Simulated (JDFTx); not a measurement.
**A series of single points on PtS**

System: PtS (P4₂/mmc, 4 atoms in the cell).
Method: Kohn-Sham DFT of a periodic cell, PBEsol, PseudoDojo-SR-PBEsol-0.4.1-standard, no spin polarisation (JDFTx 1.7.0 (patched build)).

The 7 runs differ only in the geometry, by an even scaling of the cell at fixed fractional positions. The structure derives from a Materials Project entry.

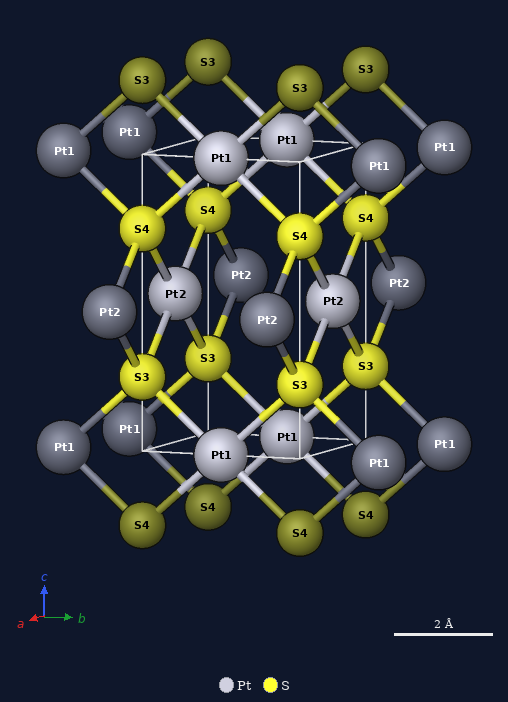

Figure 1. The structure of run 4 (ball-and-stick view of the cell of the calculation, seen slightly off an axis; neighbours outside the cell are drawn fainter; atoms are numbered from 1 in the order of the input). An atom can appear more than once, as a periodic image.

## Input of run 4
```
lattice \
    6.6035756227     0.0000000000     0.0000000000 \
    0.0000000000     6.6035756227     0.0000000000 \
    0.0000000000     0.0000000000    11.5581203498
coords-type Lattice
ion Pt     0.0000000000     0.5000000000     0.0000000000 1
ion Pt     0.5000000000     0.0000000000     0.5000000000 1
ion S      0.0000000000     0.0000000000     0.2500000000 1
ion S      0.0000000000     0.0000000000     0.7500000000 1

ion-species pseudo/Pt.upf
ion-species pseudo/S.upf
elec-cutoff 42 336
elec-ex-corr gga-PBEsol
kpoint-folding 8 8 5
elec-smearing Fermi 0.0018374661
elec-n-bands 32
electronic-SCF nIterations 100 energyDiffThreshold 1e-09
electronic-minimize nIterations 30 energyDiffThreshold 1e-7
forces-output-coords Cartesian

dump-name run.$VAR
dump End Ecomponents EigStats BandEigs Kpoints Forces Stress
```

Command:
```bash
jdftx -c 1 -i PtS.in -o PtS.out
```

Run 2 differs from it as follows:
```diff
-    6.6035756227     0.0000000000     0.0000000000 \
-    0.0000000000     6.6035756227     0.0000000000 \
-    0.0000000000     0.0000000000    11.5581203498
+    6.5143271737     0.0000000000     0.0000000000 \
+    0.0000000000     6.5143271737     0.0000000000 \
+    0.0000000000     0.0000000000    11.4019103854
```

## Results, with one run withheld

```tsv
run	volume per atom (Å³)	free energy per atom, from the lowest run given (meV)	pressure (GPa)	gap on the mesh (eV)
1	17.552	16.15	7.29	0.72
2	17.925	?	?	?
3	18.298	0.00	−0.09	0.51
4	18.672	3.81	−3.15	0.42
5	19.045	14.33	−5.86	0.33
6	19.419	30.78	−8.24	0.25
7	19.792	52.44	−10.34	0.17
```

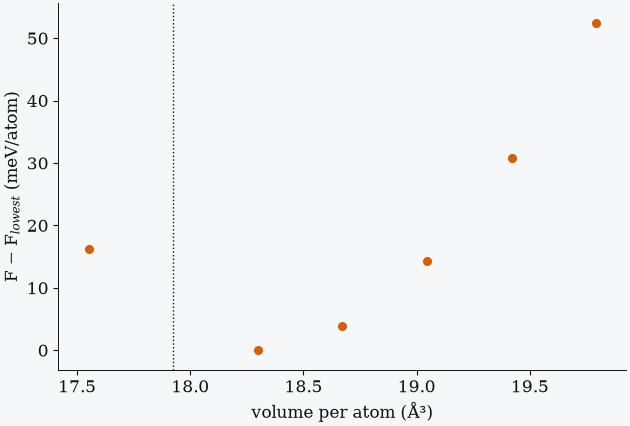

Figure 2. Free energy per atom of the runs given; the dotted line marks run 2.

What should run 2 give?

A cubic polynomial in V^(−2/3) (the Birch–Murnaghan form), fitted to the 6 runs given, misses them by at most 0.01 meV per atom. With x = V^(−2/3) − 0.14158 Å⁻², it reads F = 5.9939 − 4825.6 x + 9.6187e+05 x² + 3.696e+06 x³ (meV per atom). At run 2 it gives 3.79 meV per atom, and the run itself gives 3.78. The slope of the fit gives a pressure −dF/dV of 3.39 GPa there, and the run prints 3.38 GPa. The fit has its minimum at 18.290 Å³ per atom, where V d²F/dV² gives 160 GPa. Cell shape and fractional positions are held, so this is the stiffness under even scaling; the relaxed bulk modulus wasn't computed. The gap on the mesh goes, without turning, from 0.72 eV in run 1 to 0.17 eV in run 7; run 2 has 0.61 eV. These are gaps of this functional on this mesh, which can miss the band edges; they aren't the measured gap.

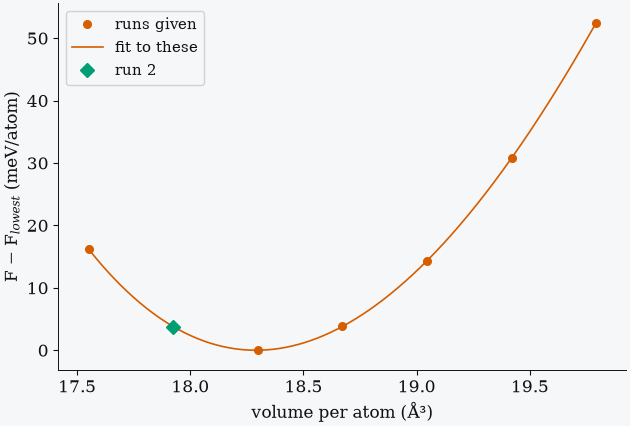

Figure 3. The fit and the withheld run.

## Some lines of the output (run 2)
```
[...]
unit cell volume = 483.857
     Etot =     -263.0698752372938429
        F =     -263.0698766687066268
	HOMO-LUMO gap: +0.022505
	Optical gap  : +0.022505 at state 42 ( [ +0.500000 +0.500000 +0.000000 ] spin 0 )
```

Notes: Spin–orbit coupling is left out, which matters for Pt.

Timing: 7 timed runs behind this (PBEsol equation of state; inputs of 4 atoms) needed 4 to 5.6 min of wall time each (median 4.6 min), on one thread of Intel Xeon 6975P-C (Granite Rapids). The hosts were shared, so the times are rough.
